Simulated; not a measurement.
The compound is K₂NiF₄ (space group I4/mmm, No. 139), taken as the input geometry of an electronic-structure calculation (not necessarily at equilibrium).

```yaml
crystal:
  lattice:
    - [4.00600, 0.00000, 0.00000]
    - [0.00000, 4.00600, 0.00000]
    - [0.00000, 0.00000, 13.07600]
  atoms:
    - { symbol: Ni, position: [0.00000, 0.00000, 0.00000] }
    - { symbol: F, position: [0.00000, 0.00000, 0.15100] }
    - { symbol: F, position: [0.50000, 0.50000, 0.34900] }
    - { symbol: K, position: [0.00000, 0.00000, 0.35200] }
    - { symbol: K, position: [0.50000, 0.50000, 0.14800] }
    - { symbol: F, position: [0.50000, 0.00000, 0.00000] }
    - { symbol: F, position: [0.00000, 0.50000, 0.00000] }
    - { symbol: Ni, position: [0.50000, 0.50000, 0.50000] }
    - { symbol: F, position: [0.50000, 0.50000, 0.65100] }
    - { symbol: F, position: [0.00000, 0.00000, 0.84900] }
    - { symbol: K, position: [0.50000, 0.50000, 0.85200] }
    - { symbol: K, position: [0.00000, 0.00000, 0.64800] }
    - { symbol: F, position: [0.00000, 0.50000, 0.50000] }
    - { symbol: F, position: [0.50000, 0.00000, 0.50000] }
```

Bonds are taken as F–Ni below 2.3 Å; K is left out of the net, as the electropositive filling of the structure. Simplification: prune 0- and 1-connected atoms, fold 2-connected ones into links.

What net does this leave?

The result is a uninodal 4-connected, two-periodic (layers) net: Ni is a 4-connected node. F(4c) becomes part of the edges. F(4e) drops out. It is the sql net, known from the square lattice. The layers lie parallel to (001).

```
node  links  point symbol        coordination sequence
  Ni      4       4^4.6^2  4 8 12 16 20 24 28 32 36 40
```

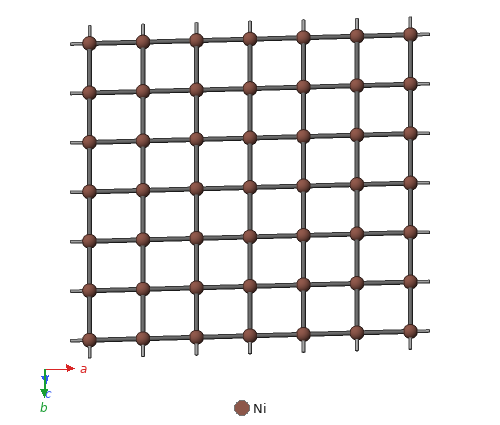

Nodes are coloured by element. One layer is drawn. Short stubs are edges that leave the cut-out.

The run behind this (7 atoms in its input) took 32 s (wall time) on 2 threads (processor not recorded). The program was a development build.
